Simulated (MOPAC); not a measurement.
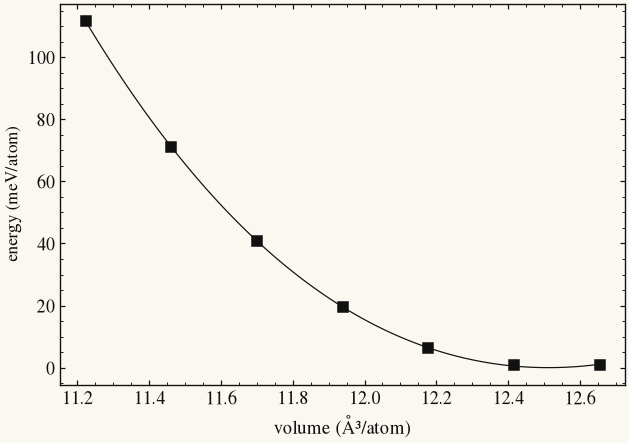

The plot gives the computed energy against volume.

Computed with MOPAC 23.2.5: tight-binding or semiempirical theory, no spin polarisation; energies at scaled volumes of the given cell, shape and fractions fixed, counted from the fit's minimum, third-order Birch-Murnaghan fit. Level: PM7.

For which of these solids was it computed?
A. CsCdBr₃, P6_3/mmc (No. 194)
B. YPO₄, I4_1/amd (No. 141)
C. C, P6_3/mmc (No. 194)

B, YPO₄: energy from 1 meV/atom to 112 meV/atom, V0 12.51 Å³/atom, B0 218 GPa. The others give: CsCdBr₃, energy from 0.31 meV/atom to 68.39 meV/atom, V0 34.07 Å³/atom, B0 58.5 GPa; C, energy from 0.03 meV/atom to 53.75 meV/atom, V0 5.681 Å³/atom, B0 713 GPa.

For C, limits of the calculation: gamma point supercell; the atomic fractions, and in a volume scan the shape, are frozen while scaling, which makes layered, chain and framework solids too stiff.

For CsCdBr₃, limits of the calculation: gamma point supercell; the atomic fractions, and in a volume scan the shape, are frozen while scaling, which makes layered, chain and framework solids too stiff.

For YPO₄, limits of the calculation: gamma point supercell; the atomic fractions, and in a volume scan the shape, are frozen while scaling, which makes layered, chain and framework solids too stiff.

Timing: 17 timed runs behind this needed 7.5 s to 7.2 min of wall time each (median 8 s), on one thread of Arm Neoverse V1 or Arm Neoverse V2. The hosts were shared with other jobs.
